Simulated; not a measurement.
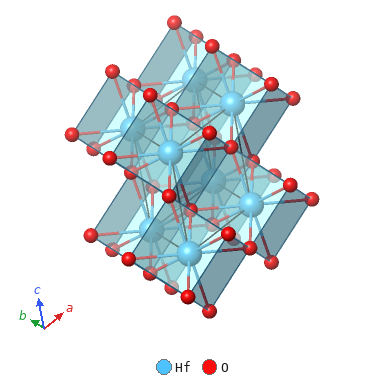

System: HfO₂, space group Fm-3m (No. 225). The picture shows the cell.

The given structure:
```yaml
crystal:
  lattice:
    - [0.00000, 2.55750, 2.55750]
    - [2.55750, 0.00000, 2.55750]
    - [2.55750, 2.55750, 0.00000]
  atoms:
    - { symbol: Hf, position: [0.00000, 0.00000, 0.00000] }
    - { symbol: O, position: [0.25000, 0.25000, 0.25000] }
    - { symbol: O, position: [0.75000, 0.75000, 0.75000] }
```

Computed with an electronic-structure code: homogeneous strain of a crystal along one Voigt pattern with engineering shear, fractional coordinates fixed, by plane-wave density functional theory with PAW datasets, free energies less that of the undisturbed cell; scalar-relativistic. Level: PBE, no spin polarisation.

wave cutoff 420 eV; k mesh 8×8×8; occupations Gaussian; smearing width 0.05 eV; k shift (0, 0, 0) (mesh steps); start as given; strain pattern (0, 0, 0, 0, 0, 1) (xx yy zz yz xz xy with engineering shear).

The points at strain −0.015, −0.005, 0.01 and 0.02 follow from computed ones by symmetry.

Describe the result: the energy change and tensile stress summed over the strain pattern against strain. The strain takes the values −0.0200, −0.0150, −0.0100, −0.0050, 0.0000, 0.0025, 0.0050, 0.0075, 0.0100, 0.0125, 0.0150, 0.0175, 0.0200.

The energy change is 1.09 meV/atom at strain −0.0200 and 1.09 meV/atom at 0.0200; the lowest computed point is at strain 0.0025 (−0.02 meV/atom). The tensile stress summed over the strain pattern rises from −1.657 GPa at strain −0.0200 to 1.657 GPa at 0.0200, and changes sign near 0.0000. The slope of stress against strain at the start, which at zero pressure is the clamped-ion constant C66, is 82.6 GPa.

```tsv
strain	energy change (meV/atom)	tensile stress summed over the strain pattern (GPa)
-0.0200	1.09	-1.657
-0.0150	0.59	-1.242
-0.0100	0.24	-0.827
-0.0050	0.04	-0.414
0.0000	0.00	0.000
0.0025	-0.02	0.207
0.0050	0.04	0.414
0.0075	0.11	0.620
0.0100	0.24	0.827
0.0125	0.39	1.034
0.0150	0.59	1.242
0.0175	0.83	1.450
0.0200	1.09	1.657
```

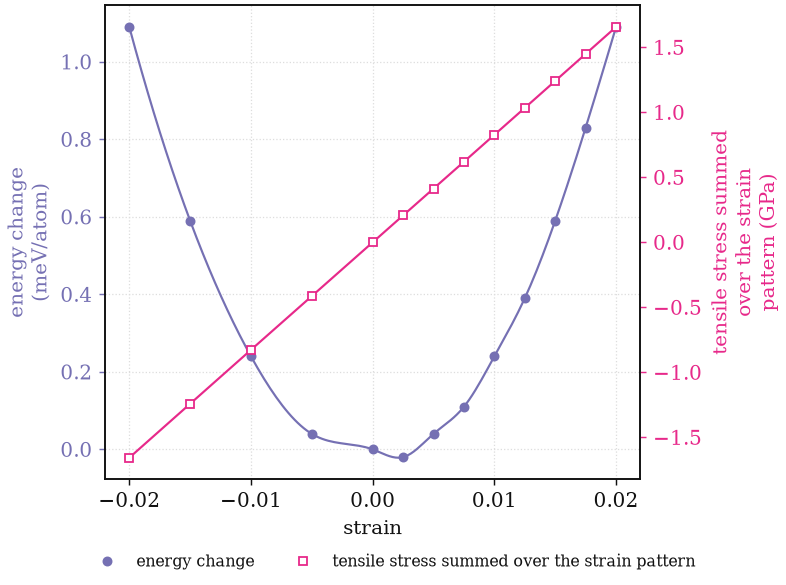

Limits of the calculation: reference crystal is not relaxed.

Cost: 9 of the runs behind this (PBE single point; inputs of 3 atoms) needed 1.4 to 2.3 s of wall time each (median 2.2 s), on one thread of Intel Xeon Platinum 8259CL (Skylake/Cascade Lake), where recorded. Some hosts were shared, so the times are rough. The program was a development build.
